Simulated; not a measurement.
Consider Tl.

```cif
data_structure
_symmetry_space_group_name_H-M 'P 1'
_symmetry_Int_Tables_number 1
_cell_length_a 3.5140
_cell_length_b 3.5140
_cell_length_c 24.3871
_cell_angle_alpha 90.000
_cell_angle_beta 90.000
_cell_angle_gamma 120.000
_cell_volume 260.79
loop_
_atom_site_label
_atom_site_type_symbol
_atom_site_fract_x
_atom_site_fract_y
_atom_site_fract_z
_atom_site_occupancy
Tl1 Tl 0.66667 0.33333 0.11239 1
Tl2 Tl 0.33333 0.66667 0.44573 1
Tl3 Tl 0.00000 0.00000 0.77906 1
Tl4 Tl 0.00000 0.00000 0.22094 1
Tl5 Tl 0.66667 0.33333 0.55427 1
Tl6 Tl 0.33333 0.66667 0.88761 1
Tl7 Tl 0.00000 0.00000 0.00000 1
Tl8 Tl 0.66667 0.33333 0.33333 1
Tl9 Tl 0.33333 0.66667 0.66667 1
```

Space group R-3m; a cell that goes back to a database of computed crystals (as listed there, or changed since), not necessarily the ambient phase; computed pressure about 3 GPa in this cell.

Theory: Kohn-Sham DFT of a periodic cell, PBE, built-in PAW.

Q: What can the converged valence pseudo-density and electron localisation function tell about the bonding?

A: Tl–Tl (3.51 Å): ρ is about 0.1 e/Å³ halfway; the ELF is about 0.15 at the midpoint: no localised pair shows between them.

Q: Does the calculation make it a metal, or give it a gap?

A: It is metallic or semimetallic at this level of theory: no gap opens.

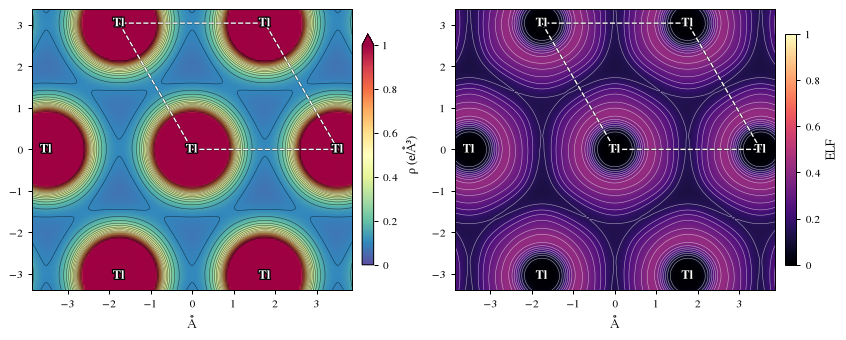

Computed valence pseudo-density and electron localisation function on the (001) plane of the conventional cell, in this order. 

The density is the valence pseudo-density of a PAW calculation; it isn't the true density close to the nuclei.

Timing: the PBE single point behind this (3 atoms in its input) took 2.5 s (wall time) on 2 threads of Intel Xeon Platinum 8581C (Emerald Rapids), with a peak memory of 0.48 GiB. Command: `dft run input.yaml --threads 2 --pin off --max-ram 5120MiB --backend cpu --events-out ev --progress --plain --runs-dir out`. The host was shared, and the program was a development build.
